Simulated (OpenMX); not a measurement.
## Energy of Al2Au along an even scaling of the cell

System: Al2Au (Fm-3m, 3 atoms in the cell).
Method: Kohn-Sham DFT of a periodic cell, PBE, OpenMX 2013 PBE set, no spin polarisation (OpenMX 3.8.5).

The 7 runs differ only in the geometry, by an even scaling of the cell at fixed fractional positions. The structure derives from an entry of the Crystallography Open Database.

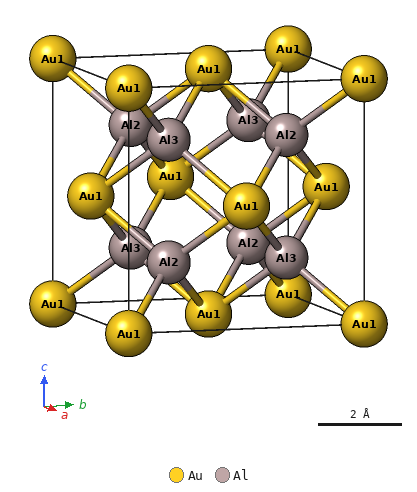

Figure 1. The structure of run 4 (ball-and-stick view of the cell 4 times as large as that of the calculation, set on its symmetry axes, seen slightly off an axis; atoms are numbered from 1 in the order of the input). An atom can appear more than once, as a periodic image.

**Input of run 4**
```
System.CurrrentDirectory             ./
System.Name                          Al2Au
DATA.PATH                            ./DFT_DATA13
level.of.stdout                      1
level.of.fileout                     0
Species.Number                       2
<Definition.of.Atomic.Species
  Au  Au7.0-s3p2d2f1         Au_PBE13
  Al  Al7.0-s2p2d1           Al_PBE13
Definition.of.Atomic.Species>

Atoms.Number                         3
Atoms.SpeciesAndCoordinates.Unit     FRAC
<Atoms.SpeciesAndCoordinates
    1  Au    0.0000000000    0.0000000000    0.0000000000   8.500  8.500
    2  Al    0.7500000000    0.7500000000    0.7500000000   1.500  1.500
    3  Al    0.2500000000    0.2500000000    0.2500000000   1.500  1.500
Atoms.SpeciesAndCoordinates>

Atoms.UnitVectors.Unit               Ang
<Atoms.UnitVectors
     0.0000000000    3.0000000000    3.0000000000
     3.0000000000    0.0000000000    3.0000000000
     3.0000000000    3.0000000000    0.0000000000
Atoms.UnitVectors>

scf.XcType                           GGA-PBE
scf.SpinPolarization                 off
scf.ElectronicTemperature            580.226
scf.energycutoff                     400.0
scf.maxIter                          100
scf.EigenvalueSolver                 band
scf.Kgrid                            9 9 9
scf.Mixing.Type                      rmm-diisk
scf.Init.Mixing.Weight               0.05
scf.Min.Mixing.Weight                0.001
scf.Max.Mixing.Weight                0.3
scf.Mixing.History                   25
scf.Mixing.StartPulay                8
scf.criterion                        1.0e-8
scf.stress.tensor                    on
MD.Type                              nomd
```

Command:
```bash
openmx Al2Au.dat -nt 1 > Al2Au.std
```

Run 5 has the same physical settings and fractional positions; its lattice vectors (Å) are:
```
   0.000000    3.019868    3.019868
   3.019868    0.000000    3.019868
   3.019868    3.019868    0.000000
```

**Results, with one run withheld**

| run | volume per atom (Å³) | free energy per atom, from the lowest run given (meV) |
| --- | --- | --- |
| 1 | 16.920 | 58.14 |
| 2 | 17.280 | 34.15 |
| 3 | 17.640 | 16.95 |
| 4 | 18.000 | 5.98 |
| 5 | 18.360 | ? |
| 6 | 18.720 | 0.00 |
| 7 | 19.080 | 3.83 |

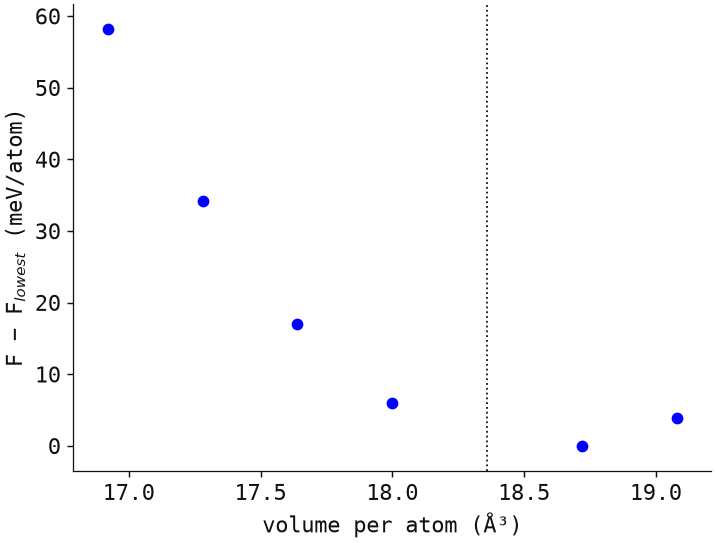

Figure 2. Free energy per atom of the runs given; the dotted line marks run 5.

Fit the runs given and predict run 5.

A cubic polynomial in V^(−2/3) (the Birch–Murnaghan form), fitted to the 6 runs given, misses them by at most 0.04 meV per atom. With x = V^(−2/3) − 0.14607 Å⁻², it reads F = 8.1284 + 4842.6 x + 6.9667e+05 x² + 1.7631e+06 x³ (meV per atom). At run 5 it gives 0.52 meV per atom, and the run itself gives 0.52. The fit has its minimum at 18.581 Å³ per atom, where V d²F/dV² gives 106 GPa: the bulk modulus at this level, since symmetry fixes the shape and the positions.

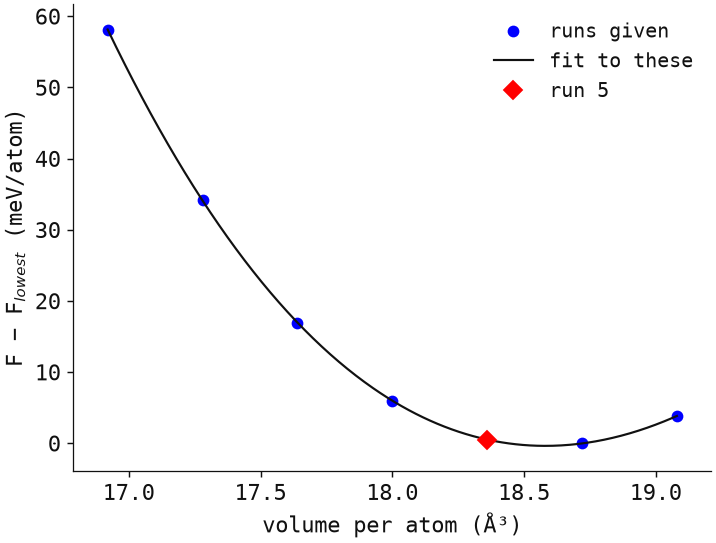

Figure 3. The fit and the withheld run.

**Some lines of the output (run 5)**
```
[...]
  Cell_Volume =    371.698183690957 (Bohr^3)
        Total energy (Hartree) at MD = 1
   kloop=0
   kloop=1
   kloop=364
```

Notes: Spin–orbit coupling is left out, which matters for Au. With a small basis of atomic orbitals these values can differ much from converged plane-wave results.

Timing: 7 timed runs behind this (PBE single point; inputs of 3 atoms) needed 3.2 to 4.8 min of wall time each (median 4 min), on one thread of Intel Xeon Platinum 8488C (Sapphire Rapids). The hosts were shared, so the times are rough.
